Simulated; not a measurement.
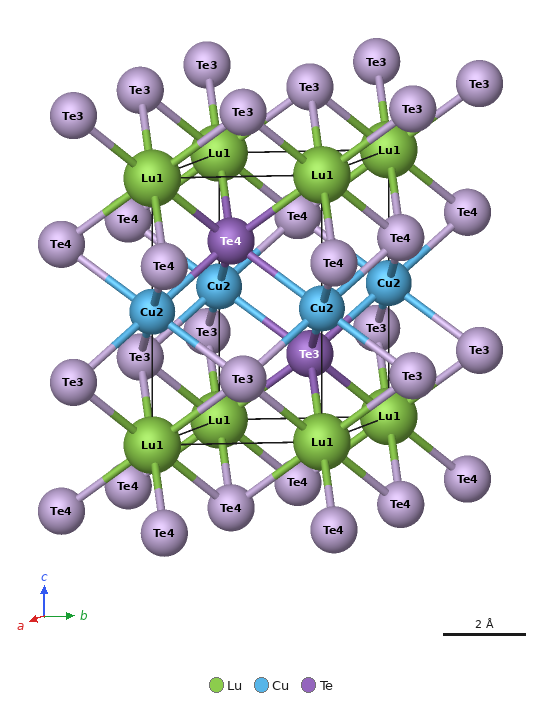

The input geometry (ball-and-stick view of the cell of the calculation, seen slightly off an axis; neighbours outside the cell are drawn fainter; atoms are numbered from 1 in the order of the input). An atom can appear more than once, as a periodic image.

Single-point calculation, with input and output: LuCuTe₂

LuCuTe₂ (P-3m1, 4 atoms in the cell), computed with DFT, PBE, plane waves, PAW, no spin polarisation.

The structure derives from a Materials Project entry. The geometry comes from this level: r2SCAN (a point of a series of strains). Figures and captions count atoms from 1; the log counts them from 0 in places.

### The input
```yaml
crystal:
  lattice:
    - [4.1932792832, 0.0, 0.0]
    - [-2.0966396416, 3.6314863844, 0.0]
    - [0.0, 0.0, 6.633060845]
  atoms:
    - { symbol: Lu, position: [0.0, 0.0, 0.0] }
    - { symbol: Cu, position: [0.0, 0.0, 0.5] }
    - { symbol: Te, position: [0.3333333333, 0.6666666667, 0.2707793034] }
    - { symbol: Te, position: [0.6666666667, 0.3333333333, 0.7292206966] }
kpoints:
  mp_grid: { grid: [12, 12, 4] }
  band_path:
    path:
      - [0.0, 0.0, 0.0]
      - [0.5, 0.0, 0.0]
      - [0.3333333333, 0.3333333333, 0.0]
      - [0.0, 0.0, 0.5]
      - [0.5, 0.0, 0.5]
      - [0.3333333333, 0.3333333333, 0.5]
      - [0.0, -0.494792, 0.393229]
    npoints: 1
hamiltonian:
  xc: pbe
scf:
  occupations: { method: fermi_dirac, width: 0.02 }
  n_extra_bands: 5
output:
  forces: true
  stress: true
  eigenvalues: true
```

Hardware: 4 threads of Arm Neoverse N1, 60 GiB of memory available, shared host.

Launch command:
```bash
dft run input.yaml --threads 4 --pin off --max-ram 4608MiB --backend cpu --events-out ev --progress --plain --runs-dir out
```

### What the program printed
```
scf.n_extra_bands = 5 over 38 filled bands (N_el = 76.0): the run solves 43 bands
Engine: dft, aarch64-unknown-linux-gnu
Pseudopotentials: kind: paw
Pseudopotential: Lu, paw, valence charge 25, recommended cutoff 420 eV (normal), Lu.paw
Pseudopotential: Cu, paw, valence charge 19, recommended cutoff 420 eV (normal), Cu.paw
Pseudopotential: Te, paw, valence charge 16, recommended cutoff 420 eV (normal), Te.paw
Functional definition: PBE
  parameter kappa = 0.804
  parameter beta = 0.06672455060314922
  exchange = pbe_x(kappa = kappa, mu = beta*pi^2/3)
  correlation = pbe_c(beta = beta)
Crystal: 4 atoms, lattice volume = 101.007 Å³
Basis set: ecut = 420 eV, 1925 PW (Γ), exchange–correlation on 60×60×90 points (8 copies of the dense FFT grid, shifted against one another)
Bands: 43, of which v1, the nominal top of the filled ones, is band 38 counted from 1 (37 counted from 0)
Symmetry: 12 space group operations
Space group: P-3m1 (ITA 164), of the structure as read, at distance tolerance 4.7e-5 Å
k-points: 69 of 576
Non-local potential: Lu, projectors of the file, l = 0: 3, l = 1: 2, l = 2: 2, l = 3: 3
Non-local potential: Cu, projectors of the file, l = 0: 3, l = 1: 2, l = 2: 3, l = 3: 1
Non-local potential: Te, projectors of the file, l = 0: 2, l = 1: 2, l = 2: 2, l = 3: 2
PAW form: soft (Blöchl's): semilocal exchange-correlation on the pseudo side does not see the compensation charge
PAW one-centre angular grid: Lu, 590 points (default); XC on 64 Gauss nodes
PAW one-centre angular grid: Cu, 590 points (default); XC on 64 Gauss nodes
PAW one-centre angular grid: Te, 590 points (default); XC on 64 Gauss nodes
Initial density: superposition of atomic densities (neutral atoms: chi_scale 0, normalization atom), corrected by the library's trained network
Initial wavefunctions: pseudopotential atomic-orbital guess
Functional: x = pbe(κ = 0.804, μ = 0.2195149727645171), c = pbe(β = 0.06672455060314922)
SCF iter   1: F=—  HF=-35320.489644 eV  |F-HF|=—  |Δ(HF+E_count)|=         —  Δρ=3.02e-3  dr2=1.43e-2  ethr=1.77e-3  ⟨swp⟩=7.4  Hψ=13466  notcnv=0
preconditioner: auto → Resta (q_TF=auto, 2.602 Å⁻¹)  ε∞=11.6  [insulator: Δε(μ)=0.334 eV  Ē_g=7.163 eV  σ=0.020 eV  W_gap=1.00  n_scr=34 (ndim 8)  ℏωp=23.4 eV  f_vac=0.021  D(μ)=0.00/eV (n_scr^D=0)  ε∞_Penn≈11.6]
SCF iter   2: F=—  HF=-35320.485907 eV  |F-HF|=—  |Δ(HF+E_count)|=   3.74e-3  Δρ=2.56e-3  dr2=3.76e-3  ethr=1.89e-5  ⟨swp⟩=3.2  Hψ=7653  notcnv=0  defer=51
SCF iter   3: F=—  HF=-35320.485071 eV  |F-HF|=—  |Δ(HF+E_count)|=   8.36e-4  Δρ=9.58e-4  dr2=1.69e-3  ethr=4.95e-6  ⟨swp⟩=2.1  Hψ=5773  notcnv=0  defer=51
SCF iter   4: F=—  HF=-35320.484984 eV  |F-HF|=—  |Δ(HF+E_count)|=   8.68e-5  Δρ=3.02e-4  dr2=1.83e-4  ethr=2.22e-6  ⟨swp⟩=2.0  Hψ=4507  notcnv=0  defer=51
SCF iter   5: F=—  HF=-35320.485043 eV  |F-HF|=—  |Δ(HF+E_count)|=   5.86e-5  Δρ=1.63e-4  dr2=3.04e-5  ethr=2.41e-7  ⟨swp⟩=2.0  Hψ=5341  notcnv=0  defer=51
SCF iter   6: F=—  HF=-35320.485011 eV  |F-HF|=—  |Δ(HF+E_count)|=   3.11e-5  Δρ=5.34e-5  dr2=4.57e-6  ethr=4.01e-8  ⟨swp⟩=2.7  Hψ=6094  notcnv=0  defer=51
SCF iter   7: F=—  HF=-35320.485001 eV  |F-HF|=—  |Δ(HF+E_count)|=   1.00e-5  Δρ=4.65e-5  dr2=2.11e-6  ethr=6.02e-9  ⟨swp⟩=2.4  Hψ=5510  notcnv=0  defer=51
SCF iter   8: F=—  HF=-35320.485002 eV  |F-HF|=—  |Δ(HF+E_count)|=   3.81e-7  Δρ=1.99e-5  dr2=4.44e-7  ethr=2.78e-9  ⟨swp⟩=2.5  Hψ=4849  notcnv=0  defer=51
SCF iter   9: F=-35320.485002 eV  HF=-35320.485002 eV  |F-HF|=1.72e-8  |Δ(HF+E_count)|=   2.83e-8  Δρ=5.83e-6  dr2=2.93e-8  ethr=1.32e-10  ⟨swp⟩=9.4  Hψ=19641  notcnv=0
SCF 1 converged in 9 iterations: F = -35320.485002 eV  dr2 = 2.93e-8
  greatest PAW one-centre occupation: 1.000 electrons in one spin orbital (limit 2), on the Cu atom at site 1 (counted from 0), in its partial waves of l = 0
```

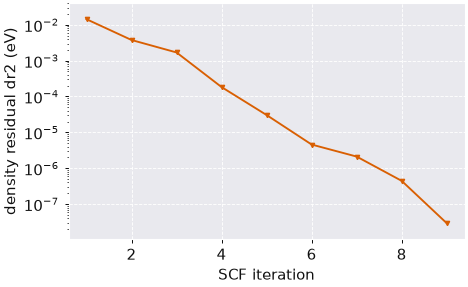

Convergence of the self-consistent field: density residual dr2 against the SCF iteration. The residual falls at every step.

```
NSCF: frozen V_eff on 7 k-points
SCF converged after 9 iterations
Free energy (F): -35320.485002 eV
Harris-Foulkes:  -35320.485002 eV  (|F-HF|=1.72e-8)
Internal energy: -35320.484999 eV  (E = F + TS)
E sigma→0 (E₀):  -35320.485000 eV
Entropy (-TS):   -0.000003 eV (-0.001 meV/atom)
Fermi energy:    12.336415 eV
--- Per-component energies (eV) ---
  E_band       = -909.206130
  E_kinetic    = 1080.969276
  E_local      = -14380.279876  (includes V_loc(G=0)·N_el)
  E_nonlocal   = 358.695942
  E_hartree    = 6746.857608
  E_xc         = -555.688437
  E_vxc        = -581.423883  (∫ρ·V_xc dr)
  E_paw        = -18373.746247  (= ΣΔE_a)
  E_vpaw       = -880.884092  (= ΣTr[D̂ρ^β])
  E_aug_tail   = -0.000059  (compensation charges beyond the density's cutoff)
  E_ewald      = -10197.293206
  E_smearing   = -0.000003  (= −TS)
  E_closure    = 0.000000  (closes the sum)
  Σ components = -35320.485002   (vs F -35320.485002, Δ=0.00e0)
--- Forces (eV/Å), atoms counted from 1 ---
  atom   1  Lu     0.00000000    -0.00000000     0.00000000
  atom   2  Cu     0.00000000    -0.00000000     0.00000000
  atom   3  Te     0.00000000    -0.00000000     0.14443391
  atom   4  Te     0.00000000     0.00000000    -0.14443391
  max |Σ_I F_I| component: 5.78e-19 eV/Å
--- Stress (GPa, compression-positive) ---
        0.561444       0.000000       0.000000
        0.000000       0.561444      -0.000000
       -0.000000       0.000000       0.568249
  P = ⅓ Tr σ = 0.5637 GPa (5.637 kbar)
--- Band table (eV; the first three rows and the last of 69) ---
  k-point 0: bands = ["-99.8203", "-57.2490", "-57.2148", "-57.2148", "-44.5684", "-24.5438", "-24.5438", "-24.5416", "-24.5416", "-24.5341", "-24.5341", "-24.5339", "-24.5339", "-24.5295", "-24.5290", "-15.2635", "-15.2402", "-15.2402", "-0.2976", "1.2019", "6.3677", "6.6658", "6.6674", "6.6674", "6.6825", "6.6953", "6.6953", "6.6970", "8.8646", "8.8646", "9.6846", "9.8576", "9.8576", "10.9541", "10.9541", "11.4308", "11.4308", "11.8186", "13.8267", "14.1437", "14.1437", "14.3584", "14.9293"]
  k-point 1: bands = ["-99.8203", "-57.2490", "-57.2148", "-57.2148", "-44.5684", "-24.5442", "-24.5442", "-24.5411", "-24.5411", "-24.5344", "-24.5344", "-24.5337", "-24.5337", "-24.5294", "-24.5290", "-15.2637", "-15.2403", "-15.2403", "-0.1342", "0.9089", "6.5974", "6.6659", "6.6659", "6.6761", "6.6951", "6.6951", "6.6970", "7.0340", "8.9786", "8.9786", "9.6423", "9.8659", "9.8659", "10.4289", "10.4289", "10.6055", "11.9043", "11.9043", "13.5945", "13.9601", "13.9601", "15.0293", "15.9522"]
  k-point 2: bands = ["-99.8203", "-57.2490", "-57.2148", "-57.2148", "-44.5684", "-24.5446", "-24.5446", "-24.5407", "-24.5407", "-24.5346", "-24.5346", "-24.5335", "-24.5335", "-24.5293", "-24.5291", "-15.2639", "-15.2402", "-15.2402", "0.2320", "0.4262", "6.6155", "6.6644", "6.6644", "6.6759", "6.6948", "6.6948", "6.6970", "8.3218", "8.5684", "9.1424", "9.1424", "9.8764", "9.8764", "10.0476", "10.0504", "10.0504", "12.2006", "12.2006", "13.3528", "13.7483", "13.7483", "15.4859", "16.3091"]
  k-point 68: bands = ["-99.8203", "-57.2490", "-57.2149", "-57.2149", "-44.5672", "-24.5444", "-24.5426", "-24.5426", "-24.5402", "-24.5340", "-24.5335", "-24.5335", "-24.5330", "-24.5276", "-24.5276", "-15.2838", "-15.2838", "-15.2451", "1.1805", "1.1805", "6.6616", "6.6806", "6.6816", "6.6816", "6.6909", "6.6909", "6.6912", "7.3908", "7.7307", "7.7307", "7.8695", "9.1578", "9.1578", "9.8934", "10.0859", "10.0859", "11.1517", "11.1517", "14.2127", "14.3707", "14.3707", "15.5729", "16.9231"]
```

### File bands.tsv
```
# k_distance	band_0	band_1	band_2	band_3	band_4	band_5	band_6	band_7	band_8	band_9	band_10	band_11	band_12	band_13	band_14	band_15	band_16	band_17	band_18	band_19	band_20	band_21	band_22	band_23	band_24	band_25	band_26	band_27	band_28	band_29	band_30	band_31	band_32	band_33	band_34	band_35	band_36	band_37	band_38	band_39	band_40	band_41	band_42
# fermi_ev = 12.336415
# lock_threshold_ev = 1e-6
# [0, 0, 0] at k_distance = 0.000000
# [0.5, 0, 0] at k_distance = 0.865098
# [0.3333333333, 0.3333333333, 0] at k_distance = 1.364563
# [0, 0, 0.5] at k_distance = 2.470086
# [0.5, 0, 0.5] at k_distance = 3.335185
# [0.3333333333, 0.3333333333, 0.5] at k_distance = 3.834649
# [0, -0.494792, 0.393229] at k_distance = 5.629691
# levels_relative_to = fermi_ev
# free_energy_ev = -35320.485002
# largest_residual_norms_ev = 1.553e-3 4.632e-4 4.796e-4 1.005e-3 6.349e-4 3.695e-4 6.463e-4 4.062e-4 3.971e-4 6.058e-4 7.021e-4 6.328e-4 6.470e-4 2.985e-4 8.117e-4 7.280e-4 7.754e-4 9.272e-4 1.144e-3 1.327e-3 1.524e-3 5.504e-4 6.164e-4 6.732e-4 5.585e-4 5.600e-4 5.743e-4 1.220e-3 1.264e-3 1.485e-3 1.294e-3 1.299e-3 1.446e-3 1.598e-3 1.313e-3 2.291e-3 2.765e-3 1.610e-3 3.257e-3 2.631e-3 5.155e-3 2.632e-3 1.425e-2
0.000000	-112.156710	-69.585392	-69.551204	-69.551204	-56.904851	-36.880203	-36.880203	-36.878052	-36.878052	-36.870512	-36.870512	-36.870356	-36.870356	-36.865870	-36.865392	-27.599909	-27.576663	-27.576663	-12.633972	-11.134468	-5.968706	-5.670629	-5.669051	-5.669051	-5.653882	-5.641088	-5.641088	-5.639382	-3.471833	-3.471833	-2.651804	-2.478856	-2.478856	-1.382324	-1.382324	-0.905617	-0.905617	-0.517838	1.490299	1.807253	1.807253	2.022030	2.592932
0.865098	-112.156756	-69.585401	-69.551292	-69.551232	-56.903748	-36.880658	-36.879353	-36.879331	-36.876109	-36.871647	-36.870114	-36.869443	-36.868639	-36.864490	-36.864009	-27.640301	-27.590584	-27.583085	-11.299549	-11.236274	-5.892972	-5.678957	-5.666596	-5.654537	-5.652070	-5.641664	-5.640713	-5.638267	-4.075375	-3.707988	-3.427382	-3.362335	-2.642797	-2.630553	-2.339319	-2.313118	-1.749641	-1.165393	0.303316	2.264883	3.147108	3.369697	3.626952
1.364563	-112.156762	-69.585408	-69.551268	-69.551268	-56.903610	-36.879844	-36.878861	-36.878861	-36.877715	-36.870792	-36.869862	-36.869862	-36.868885	-36.864202	-36.864202	-27.620205	-27.620205	-27.581231	-11.157461	-11.157461	-5.798845	-5.657704	-5.657704	-5.651151	-5.643225	-5.641565	-5.641565	-5.586163	-4.359906	-4.359906	-3.396559	-3.396559	-3.081201	-2.478436	-2.171748	-2.171748	-1.660272	-1.660272	0.583924	2.936030	2.936030	3.347309	3.534329
2.470086	-112.156713	-69.585406	-69.551201	-69.551201	-56.904849	-36.881002	-36.881002	-36.877157	-36.877157	-36.870996	-36.870996	-36.869962	-36.869962	-36.865742	-36.865550	-27.600345	-27.576665	-27.576665	-12.104452	-11.910250	-5.720868	-5.672042	-5.672042	-5.660558	-5.641605	-5.641605	-5.639380	-4.014584	-3.768004	-3.194052	-3.194052	-2.460006	-2.460006	-2.288802	-2.286062	-2.286062	-0.135824	-0.135824	1.016391	1.411879	1.411879	3.149443	3.972723
3.335185	-112.156756	-69.585407	-69.551285	-69.551237	-56.903747	-36.880651	-36.879335	-36.878174	-36.877338	-36.871417	-36.870460	-36.869161	-36.869040	-36.864185	-36.864034	-27.640274	-27.590572	-27.583417	-11.410288	-11.090364	-5.677087	-5.665874	-5.660119	-5.654634	-5.647235	-5.640857	-5.637474	-5.508019	-5.469400	-3.214478	-3.172000	-3.063077	-3.047972	-2.506020	-2.336025	-2.315218	-0.706580	-0.685603	0.151260	1.342232	2.585571	3.088518	3.438656
3.834649	-112.156749	-69.585397	-69.551267	-69.551267	-56.903609	-36.880821	-36.878987	-36.878987	-36.876573	-36.870409	-36.869882	-36.869882	-36.869419	-36.864045	-36.864045	-27.620185	-27.620185	-27.581545	-11.155889	-11.155889	-5.674772	-5.655814	-5.654820	-5.654820	-5.645536	-5.645536	-5.645198	-4.945588	-4.605691	-4.605691	-4.466924	-3.178604	-3.178604	-2.443058	-2.250514	-2.250514	-1.184670	-1.184670	1.876250	2.034305	2.034305	3.236471	4.586641
5.629691	-112.156757	-69.585401	-69.551291	-69.551237	-56.903747	-36.880589	-36.879558	-36.878226	-36.877122	-36.871458	-36.870413	-36.869225	-36.868965	-36.864221	-36.864023	-27.640265	-27.590571	-27.583381	-11.400498	-11.105186	-5.713791	-5.667974	-5.665958	-5.654630	-5.648890	-5.640844	-5.640117	-5.601873	-5.256315	-3.265622	-3.218730	-3.047836	-2.991788	-2.517898	-2.335761	-2.313995	-0.836084	-0.758572	0.137338	1.412384	2.770690	3.171388	3.492013
```

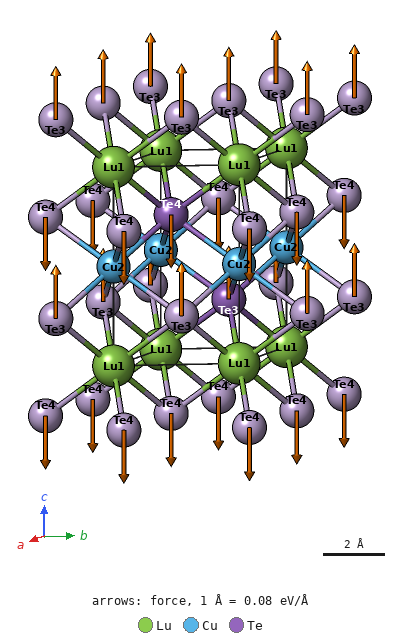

Forces on the atoms as orange arrows (ball-and-stick view of the cell of the calculation, seen slightly off an axis; neighbours outside the cell are drawn fainter; atoms are numbered from 1 in the order of the input). The largest act on Te3, Te4 (0.14 eV/Å). The geometry is not a stationary point of this energy.

### Summary

| quantity | value |
| --- | --- |
| outcome | converged |
| space group (tolerance 0.01 Å) | P-3m1 (164) |
| electrons treated | 76 |
| free energy | −35320.4850 eV |
| Fermi energy | 12.336 eV |
| band gap | 0.27 eV |
| pressure | 0.56 GPa |
| largest force (length of the vector) | 0.144 eV/Å |
| wall time | 12 s (CPU time 47 s) |
| peak memory | 0.59 GiB |
